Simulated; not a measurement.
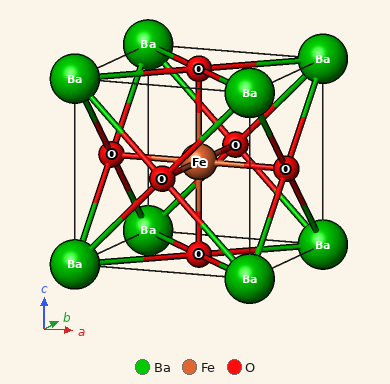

The figure gives a ball-and-stick picture of the atoms, viewed from a general direction. Atoms at the boundary of the conventional unit cell (the box) are drawn once for each face, edge or corner they touch.

Size of the cell: a = 3.775 Å, b = 3.775 Å, c = 3.775 Å, α = 90.00°, β = 90.00°, γ = 90.00°.

Bonds shown: Ba–O up to 3.36 Å, Fe–O up to 2.38 Å (cut-off distances).

Q: Formula?

A: BaFeO3. The cell holds 1 Ba, 1 Fe, 3 O, counting shared atoms by their share.

Q: Give the space group.

A: Pm-3m (No. 221), with Ba on 1a, Fe on 1b and O on 3c.

Q: Does the bonding give isolated units, chains, sheets or a framework?

A: The bonds build a three-dimensional framework.

Provenance: a structure as deposited in the Crystallography Open Database. The cell was then strained or its atoms displaced on purpose. It went into a calculation with the program.

At this level of theory the run's own cell isn't at rest (compressed, at 25 GPa), so its distances can differ from those at equilibrium, the more so the softer the solid.

Cost: a run of the r2SCAN single point behind this (5 atoms in its input) took 43 s (wall time) on one thread of Arm Neoverse V2, with a peak memory of 0.59 GiB. The host was shared with other jobs. The program was a development build.
